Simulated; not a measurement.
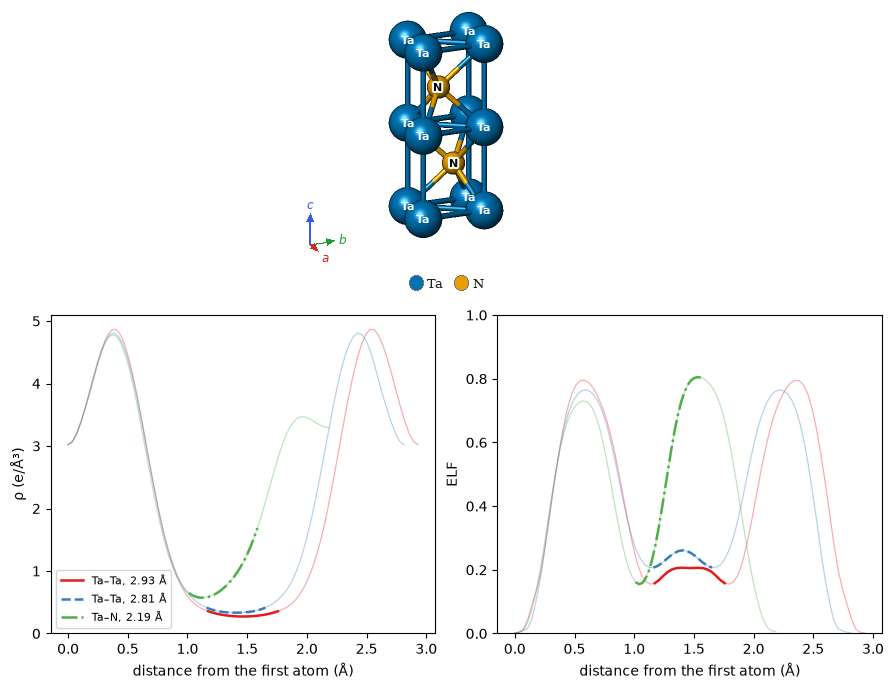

*TaN. Valence pseudo-density and electron localisation function along straight lines between neighbouring atoms. Thin, pale parts lie inside the atomic spheres. The structure is drawn too.*

Space group P6₃/mmc; a point of a scan over the structure, not its minimum; changed on purpose from its base cell (mode 4 frozen in at +0.000 Å, equal normal strain along x and y -0.0267); computed pressure about 21 GPa in this cell; PAW files of the earlier set (soft_1).

Computed with DFT PBEsol, scalar-relativistic, plane waves, PAW.

Core electrons are frozen (PAW), and the valence fields are smoothed inside the atomic spheres.

```xyz
4
Lattice="2.8120 0.0000 0.0000 -1.4060 2.4353 0.0000 0.0000 0.0000 5.8600" Properties=species:S:1:pos:R:3 pbc="T T T"
Ta    0.0000    0.0000    0.0000
Ta    0.0000    0.0000    2.9300
N     0.0000    1.6235    1.4650
N     1.4060    0.8118    4.3950
```

Question: What can be read from the curves?

Answer: Ta–Ta (2.93 Å): ρ at the midpoint is about 0.27 e/Å³; the ELF is about 0.20 at the midpoint; no localised pair shows between them.
Ta–Ta (2.81 Å): the density is about 0.33 e/Å³ at the midpoint; the ELF is about 0.25 at the midpoint (no shared electron pair shows on this line).
Ta–N (2.19 Å): ρ is about 0.58 e/Å³ halfway; the ELF peaks at about 0.80 in the valence shell of N, 0.7 Å from its nucleus, and is about 0.15 at the midpoint; no shared electron pair shows on this line.

Timing: the PBEsol single point behind this (4 atoms in its input) needed 10 s of wall time on 2 threads of Arm Neoverse N1, with a peak memory of 0.4 GiB. The command was `dft run input.yaml --threads 2 --pin off --max-ram 4096MiB --backend cpu --events-out ev --progress --plain --runs-dir out`. The host was shared with other jobs. The program was a development build.
